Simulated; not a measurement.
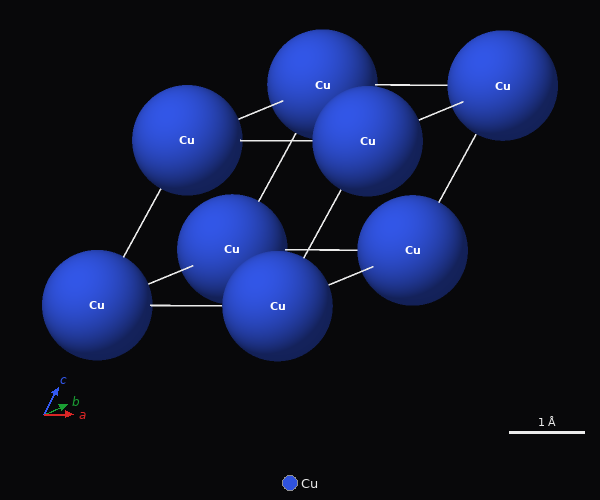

Fig. 1: The structure as given in the input (spheres-only view of the reduced cell, seen at an oblique angle).

## Cu: band-structure calculation

- system: Cu (1 atom in the cell)
- method: DFT, PBE, all-electron LAPW, scalar-relativistic, no spin polarisation

The structure derives from an entry of the Crystallography Open Database. It belongs to a series of runs on one base structure; here: equal xy, yz and zx shear strains of +1 %.

Input
```yaml
crystal:
  lattice:
    - [0.018075, 1.8165375, 1.8165375]
    - [1.8165375, 0.018075, 1.8165375]
    - [1.8165375, 1.8165375, 0.018075]
  atoms:
    - { symbol: Cu, position: [0.0, 0.0, 0.0] }
kpoints:
  mp_grid: { grid: [19, 19, 19] }
  band_path:
    path:
      - [0.0, 0.0, 0.0]
      - [0.5, 0.5, 0.5]
      - [0.247543133, 0.5, 0.752456867]
      - [-0.247543133, 0.247543133, 0.5]
      - [0.0, 0.0, 0.5]
      - [0.0, 0.0, 0.0]
      - [-0.3737715665, 0.0, 0.3737715665]
      - [0.0, 0.3737715665, 0.6262284335]
      - [0.0, 0.5, 0.5]
    npoints: 5
scf:
  occupations: { method: fermi_dirac, width: 0.08 }
hamiltonian:
  xc: pbe
  pseudopotentials: { kind: all_electron, lapw: { basis_error: 0.00025 } }
output:
  forces: true
  stress: true
  eigenvalues: true
```

Machine: 1 thread of Intel Xeon (Sapphire Rapids), 64 GiB of memory available, shared host.

Launched with:
```bash
dft run input.yaml --threads 1 --pin off --max-ram 3072MiB --backend cpu --events-out ev --progress --plain --runs-dir out
```

What the program printed
```
LAPW: plane waves up to 9.509 Å⁻¹, error target 2.5e-4 eV per atom; small_component_spin mean_spin; Cu in spheres of 1.272 Å, 19 of its electrons in bands, Dirac shells [] (how accurate: hamiltonian.pseudopotentials.lapw.basis_error, Limitations)
Engine: dft, x86_64-unknown-linux-gnu
Pseudopotentials: kind: all_electron
Pseudopotential: Cu, LAPW, valence charge 19, lapw/all_electron/scalar/gaussian/Cu, Koelling and Harmon's equation, gaussian nucleus
Functional definition: PBE
  parameter kappa = 0.804
  parameter beta = 0.06672455060314922
  exchange = pbe_x(kappa = kappa, mu = beta*pi^2/3)
  correlation = pbe_c(beta = beta)
Crystal: 1 atoms, lattice volume = 11.810 Å³
Basis set: ecut = 344.5136213370066 eV, 169 PW (Γ), exchange–correlation at level 2
Bands: 14, of which v1, the nominal top of the filled ones, is band 10 counted from 1 (9 counted from 0)
Symmetry: 12 space group operations
Space group: R-3m (ITA 166), of the structure as read, at distance tolerance 2.3e-5 Å
k-points: 670 of 6859
Non-local potential: Cu, projectors of the file, none
Initial density: superposition of atomic densities (chi_scale 0.1, normalization cell)
Initial wavefunctions: plane waves of lowest kinetic energy (no species holds an atomic orbital)
Functional: x = pbe(κ = 0.804, μ = 0.2195149727645171), c = pbe(β = 0.06672455060314922)
iter 1 solved again at ethr=6.33e-4 eV; its pass at ethr=1.00e-1 eV (dr2=1.20e-1 eV) is discarded
SCF iter   1: F=—  HF=-45035.175372 eV  |F-HF|=—  |Δ(HF+E_count)|=         —  Δρ=4.65e-2  dr2=1.21e-1  ethr=6.33e-4  ⟨swp⟩=2.7  Hψ=66943  notcnv=0
preconditioner: auto → none  [metal: Δε(μ)=0.052 eV  Ē_g=15.924 eV  σ=0.080 eV  W_gap=0.16  n_scr=0 (ndim 8)  ℏωp=35.8 eV  f_vac=0.000  D(μ)=0.41/eV (n_scr^D=0)]
SCF iter   2: F=—  HF=-45035.995835 eV  |F-HF|=—  |Δ(HF+E_count)|=   8.20e-1  Δρ=2.82e-2  dr2=4.58e-2  ethr=6.33e-4  ⟨swp⟩=3.0  Hψ=31306  notcnv=0
iter 3 solved again at ethr=1.58e-6 eV; its pass at ethr=2.41e-4 eV (dr2=3.00e-4 eV) is discarded
SCF iter   3: F=—  HF=-45034.383004 eV  |F-HF|=—  |Δ(HF+E_count)|=    1.61e0  Δρ=2.08e-3  dr2=2.99e-4  ethr=1.58e-6  ⟨swp⟩=2.5  Hψ=47824  notcnv=0
SCF iter   4: F=—  HF=-45034.300256 eV  |F-HF|=—  |Δ(HF+E_count)|=   8.27e-2  Δρ=4.93e-3  dr2=1.30e-3  ethr=1.57e-6  ⟨swp⟩=3.0  Hψ=29239  notcnv=0
SCF iter   5: F=—  HF=-45034.293188 eV  |F-HF|=—  |Δ(HF+E_count)|=   7.07e-3  Δρ=8.17e-4  dr2=3.37e-5  ethr=1.57e-6  ⟨swp⟩=2.6  Hψ=25993  notcnv=0
SCF iter   6: F=—  HF=-45034.293035 eV  |F-HF|=—  |Δ(HF+E_count)|=   1.54e-4  Δρ=2.07e-5  dr2=3.02e-8  ethr=1.77e-7  ⟨swp⟩=2.0  Hψ=25221  notcnv=0
SCF iter   7: F=-45034.293035 eV  HF=-45034.293035 eV  |F-HF|=2.54e-8  |Δ(HF+E_count)|=   8.49e-8  Δρ=3.69e-6  dr2=1.05e-9  ethr=1.59e-10  ⟨swp⟩=3.0  Hψ=27756  notcnv=0
SCF 1 converged in 7 iterations: F = -45034.293035 eV  dr2 = 1.05e-9
```

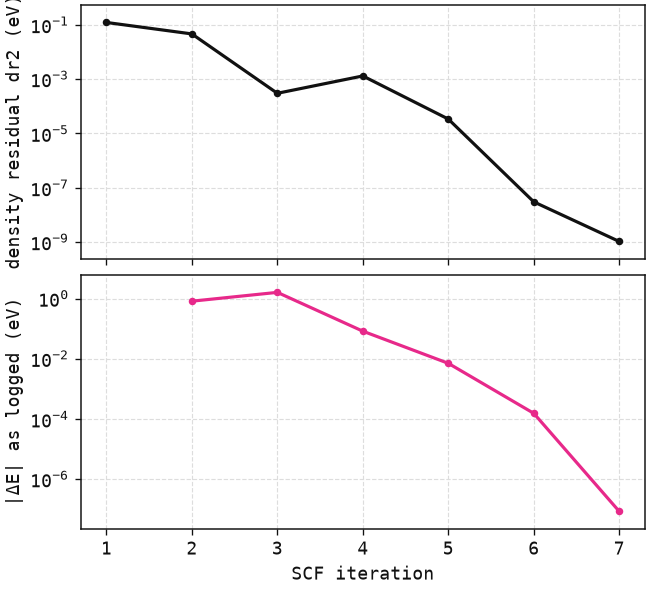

Fig. 2: Convergence of the self-consistent field: density residual dr2 and size of the energy change against the SCF iteration. The residual comes down, with one marked jump up, by a factor of about 4, at step 4.

```
NSCF: frozen V_eff on 41 k-points
SCF converged after 7 iterations
Free energy (F): -45034.293035 eV
Harris-Foulkes:  -45034.293035 eV  (|F-HF|=2.54e-8)
Internal energy: -45034.285842 eV  (E = F + TS)
E sigma→0 (E₀):  -45034.289439 eV
Entropy (-TS):   -0.007192 eV (-7.192 meV/atom)
Fermi energy:    16.655441 eV
--- Per-component energies (eV) ---
  E_band       = -362.420316
  E_kinetic    = 45808.576296
  E_xc         = -1840.649522
  E_electrostatic = -89002.212617  (all electrons and nuclei)
  E_smearing   = -0.007192  (= −TS)
  E_closure    = 0.000000  (closes the sum)
  E_atoms      = -45030.532457  (free atoms, spherical and without spin; not in F)
  Σ components = -45034.293035   (vs F -45034.293035, Δ=0.00e0)
  Basis errors (estimates in eV, not in F): energy 5.1e-5 per atom: plane waves 4.5e-5 (2.3e-5 summed), levels above the bands 9.7e-112, relativity 7.5e-9, radial functions 6.0e-6, core shells 1.4e-11; eigenvalues (radial functions only) 4.9e-7; not estimated: angular momenta, meshes, grids; target (lapw.basis_error) 2.5e-4; muffin-tin radii Cu 1.272 Å
--- Forces (eV/Å), atoms counted from 1 ---
  atom   1  Cu     0.00000000     0.00000000     0.00000000
  max |Σ_I F_I| component: 8.22e-33 eV/Å
--- Stress (GPa, compression-positive) ---
        1.744255      -0.762846      -0.762846
       -0.762846       1.744255      -0.762846
       -0.762846      -0.762846       1.744255
  P = ⅓ Tr σ = 1.7443 GPa (17.443 kbar)
--- Band table (eV; the first three rows and the last of 670) ---
  k-point 0: bands = ["-95.9699", "-53.2852", "-53.2852", "-53.2806", "7.2026", "13.5527", "13.6293", "13.6293", "14.4392", "14.4392", "39.1591", "41.3903", "42.0744", "42.0744"]
  k-point 1: bands = ["-95.9695", "-53.2880", "-53.2857", "-53.2812", "7.3045", "13.5656", "13.6134", "13.6506", "14.4306", "14.4306", "38.6957", "40.4614", "41.2363", "41.7092"]
  k-point 2: bands = ["-95.9684", "-53.2965", "-53.2871", "-53.2825", "7.6070", "13.5339", "13.6348", "13.7076", "14.4114", "14.4116", "36.5628", "39.7268", "40.6263", "41.0394"]
  k-point 669: bands = ["-95.9568", "-53.3820", "-53.3022", "-53.3005", "11.5389", "13.5449", "13.6116", "14.5907", "14.9910", "15.9220", "20.1998", "36.9057", "38.3419", "38.3652"]
```

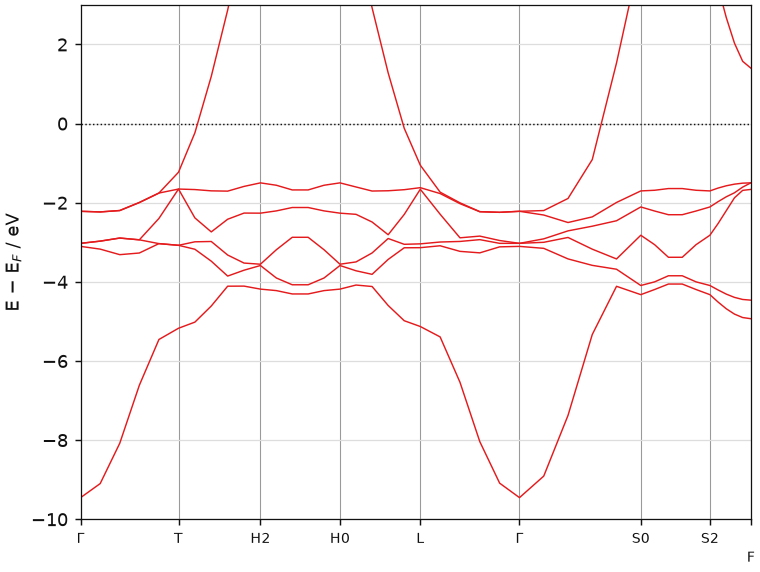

Fig. 3: Band structure along Γ–T–H2–H0–L–Γ–S0–S2–F, with energies from the Fermi level. Bands cross the Fermi level: a metal at this level of theory.

Summary

```csv
quantity,value
outcome,converged
space group (tolerance 0.01 Å),R-3m (166)
electrons in bands,19
free energy,−45034.2930 eV
Fermi energy,16.655 eV
pressure,1.74 GPa
electronic character,metal
largest force (length of the vector),under 0.001 eV/Å
wall time,58 s
peak memory,0.84 GiB
```
